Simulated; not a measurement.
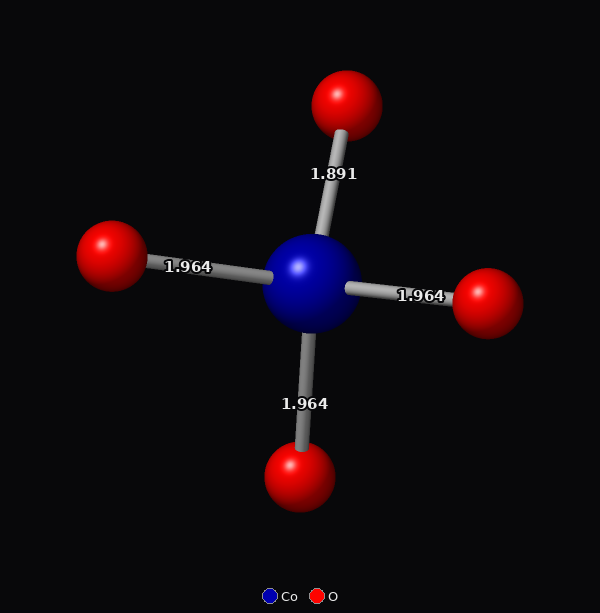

The surroundings of site Co1 (at 0.333, 0.667, 0.665) in CoO (R3m, No. 160), with bond lengths in Å.

The cell is taken from the end point of a relaxation with the program, DFT PBE, scalar-relativistic, plane waves, PAW.

```yaml
crystal:
  lattice:
    - [3.20470, 0.00000, 0.00000]
    - [-1.60235, 2.77535, 0.00000]
    - [0.00000, 0.00000, 7.64721]
  atoms:
    - { symbol: Co, position: [0.33333, 0.66667, 0.66528] }
    - { symbol: O, position: [0.33333, 0.66667, 0.41805] }
    - { symbol: Co, position: [0.00000, 0.00000, 0.99862] }
    - { symbol: O, position: [0.00000, 0.00000, 0.75138] }
    - { symbol: Co, position: [0.66667, 0.33333, 0.33195] }
    - { symbol: O, position: [0.66667, 0.33333, 0.08472] }
```

Bond valence s = exp((R0 − d)/b), R0 fitted to published crystal structures with b = 0.37 Å, summed over all anions within 5 Å; R0 in Å: Co2+–O 1.696; Co3+–O 1.685.

> Which oxidation state of Co do these bonds support?

With the Co2+ parameters the computed sum is 1 × 0.590 + 3 × 0.485 = 2.04. With the Co3+ parameters the computed sum is 1 × 0.573 + 3 × 0.470 = 1.98. The sum matches its own assumption best for Co2+, which also balances the formula's charge.

> And over the whole structure?

| site | x, y, z | formal valence | bond-valence sum | difference |
| --- | --- | --- | --- | --- |
| Co1 | 0.333, 0.667, 0.665 | +2 | 2.10 | 0.10 |
| O1 | 0.333, 0.667, 0.418 | −2 | 2.10 | 0.10 |

These sums include all anions within 5 Å. The global instability index (root mean square of the differences over all atoms) is 0.10 v.u.: little strain. Cells relaxed with PBE tend to have slightly long bonds, which would lower such sums; a cell held at other lengths needn't follow.
